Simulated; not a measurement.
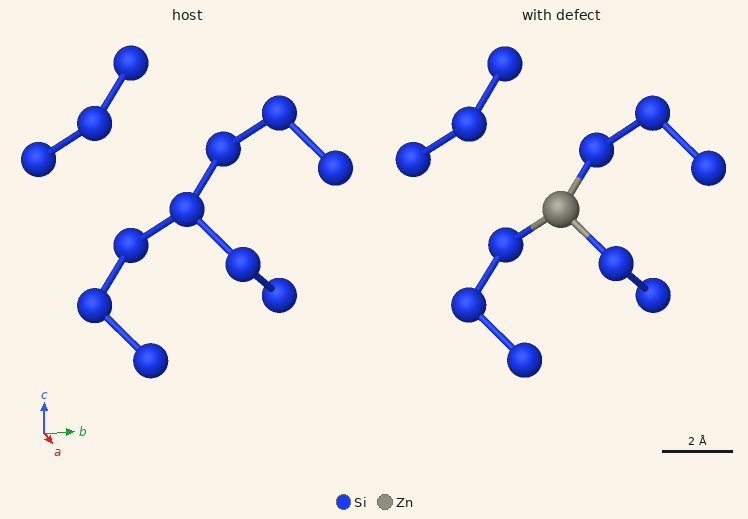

Left: perfect Si. Right: the same region with one point defect, after relaxing the atoms in a supercell of 54 sites. A ball-and-stick model of the atoms within 5.4 Å of one point, in a slice 3.4 Å thick across the line of sight, seen slightly off an axis.

Theory: DFT PBE, scalar-relativistic, plane waves, PAW. (plane-wave cutoff 420 eV; k-point mesh 2 × 2 × 2; occupations gaussian; smearing width 0.01 eV; no spin polarisation) The cell is small and the k-mesh coarse, so the numbers are rough. A uniform background neutralises the charged cell. The axes drawn are those of the host's conventional cell.

> What kind of defect was made?

A silicon atom is replaced by zinc.

The charge state of the cell is −2.

> What does the relaxation do around it?

In the host the Si atom has 4 Si at 2.37 Å; the Zn atom ends with 4 Si at 2.33 Å. Of the host's atoms, a silicon atom moves furthest from its site, by 0.04 Å.

Wall-clock times with 54 atoms in the input, where recorded: PBE single point, 3.3 s; PBE relaxation, 30 s. They ran on 8 threads of AMD EPYC 9R45 (Zen 5). This isn't a like-for-like benchmark. The machines were shared, so the times are rough. The program was a development build.
